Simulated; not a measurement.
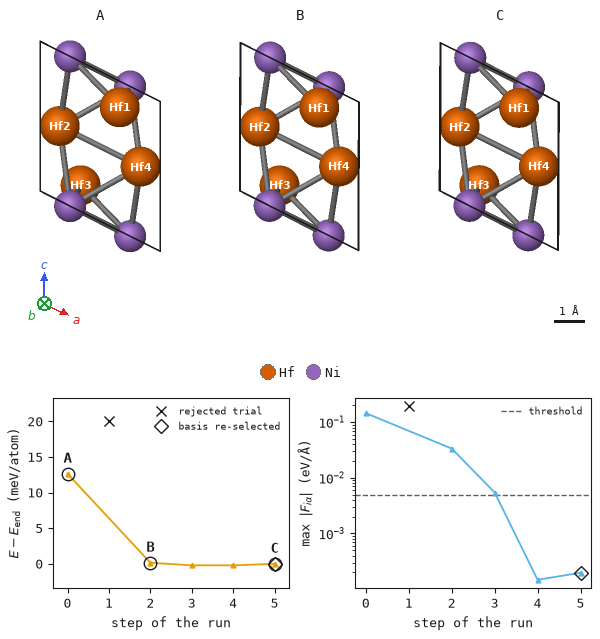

Frames of a relaxation of a crystal of Hf2Ni (set up in I4/mcm), marked on the history of the run. The picture is a ball-and-stick view of the cell of the calculation, seen along the b axis.

The calculation used DFT PBEsol, scalar-relativistic, plane waves, PAW.

The input:
```yaml
crystal:
  lattice:
    - [-3.2025, 3.2025, 2.626]
    - [3.2025, -3.2025, 2.626]
    - [3.2025, 3.2025, -2.626]
  atoms:
    - { symbol: Hf, position: [0.663, 0.163, 0.826] }
    - { symbol: Hf, position: [0.163, 0.337, 0.5] }
    - { symbol: Hf, position: [0.337, 0.837, 0.174] }
    - { symbol: Hf, position: [0.837, 0.663, 0.5] }
    - { symbol: Ni, position: [0.25, 0.25, 0.0] }
    - { symbol: Ni, position: [0.75, 0.75, 0.0] }
basis:
  ecutwfc: 420
kpoints:
  mp_grid: { grid: [10, 10, 10] }
hamiltonian:
  xc: pbesol
scf:
  occupations: { method: gaussian, width: 0.1 }
output:
  forces: true
  stress: true
  eigenvalues: true
relax:
  adjacent_minimum: "off"
  f_tol: 0.005
  max_steps: 80
  cell: { stress_tol: 0.05 }
```

Launched with:
```bash
dft run input.yaml --threads 1 --pin off --max-ram 2560MiB --backend cpu --events-out ev --progress --plain --runs-dir out
```

> What happens along the run?

Over 3 accepted moves (5 points after the start) the energy falls by 12.7 meV per atom. The largest force component goes from 0.15 to 0.0002 eV/Å. Pressure: −5.23 GPa at the start and 0.00 GPa at the end. The line search rejected the trial step at point 1 of the run, counted from 0. At 1 point the geometry stayed and the basis and grid were re-selected for the new cell (energy shift of 0.2 meV per atom at most each time). The largest moves relative to the cell, 0.007 Å, are those of Hf1, Hf2, Hf3 and Hf4. Hf4 goes along [−1 1 0]. Ni stays in place. The volume changes by −3.8 %, with a = b = c 5.235 → 5.173 Å (−1.2 %), α 104.6° → 104.3°, β 104.6° → 104.3°, γ 119.8° → 120.4°. Near-neighbour distances that change, for instance: Hf1–Hf3 3.063 → 3.001 Å, Ni5–Ni6 2.626 → 2.571 Å, Hf1–Hf2 3.355 → 3.307 Å, Hf1–Ni5 2.734 → 2.700 Å. The space group stays I4/mcm (No. 140). Energy changes below include the shifts from bases selected anew. From step 0 to 2: volume −3.3 %, energy −12.5 meV per atom. From step 2 to 5: volume −0.6 %, energy −0.2 meV per atom.

```csv
step,"E − E(0), meV/atom","largest force component, eV/Å","pressure, GPa","volume, Å³/atom",note
0,0.00,0.1451,-5.23,17.955,
1,7.42,0.1920,7.90,16.459,rejected
2,-12.50,0.0335,-0.70,17.365,
3,-12.86,0.0054,-0.01,17.270,
4,-12.87,0.0001,0.00,17.267,
5,-12.66,0.0002,0.00,17.267,"same geometry, new basis"
```

Limits of the set-up: an element that often carries a moment was run without spin polarisation.

Time and hardware: a run of the PBEsol cell relaxation behind this (6 atoms in its input) needed 8 min on one thread of Arm Neoverse V1, with a peak memory of 0.88 GiB. The host was shared, and the program was a development build.
